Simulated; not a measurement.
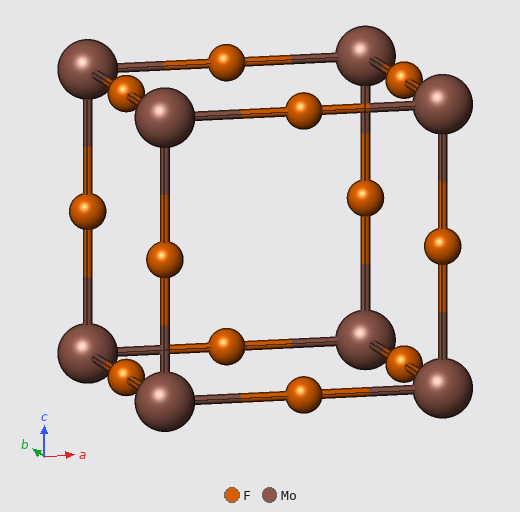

Shown here is a ball-and-stick view of the crystal, taken slightly off an axis. The simulation cell is outlined; an atom on or near a face, edge or corner is repeated at each equivalent position.

```yaml
crystal:
  lattice:
    - [3.86023, 0.00000, 0.00000]
    - [0.00000, 3.86023, 0.00000]
    - [0.00000, 0.00000, 3.86023]
  atoms:
    - { symbol: F, position: [0.50000, 0.00000, 0.00000] }
    - { symbol: F, position: [0.00000, 0.50000, 0.00000] }
    - { symbol: F, position: [0.00000, 0.00000, 0.50000] }
    - { symbol: Mo, position: [0.00000, 0.00000, 0.00000] }
```

Computed with DFT, PAW plane waves, r2SCAN, spin-orbit. Settings: an energy cutoff of 500 eV, k-grid 6×6×6, Gaussian smearing of 0.083 eV, spinor wavefunctions. The state is ferromagnetic. The pressure of the cell is 30 GPa.

Question: What charge does Bader's analysis assign to each element?

Answer: Mo +2.19 e; F -0.73 e.

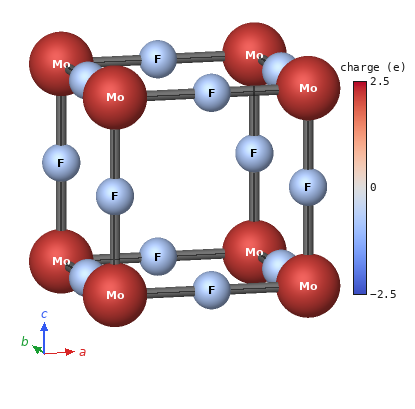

The atoms coloured by those charges.

The geometry is that of a structure as deposited in the Crystallography Open Database, scaled to 97.1 % of the listed volume, without relaxation. It was run through an electronic-structure code as a DFT input.

At this level of theory the cell isn't at rest (compressed, at 30 GPa), so its distances can differ from those at equilibrium, the more so the softer the solid, and its magnetic state may change on relaxation.

Cost: the run behind this (4 atoms in its input) took 2.8 min of wall time on 2 threads (processor not recorded). The program was a development build.
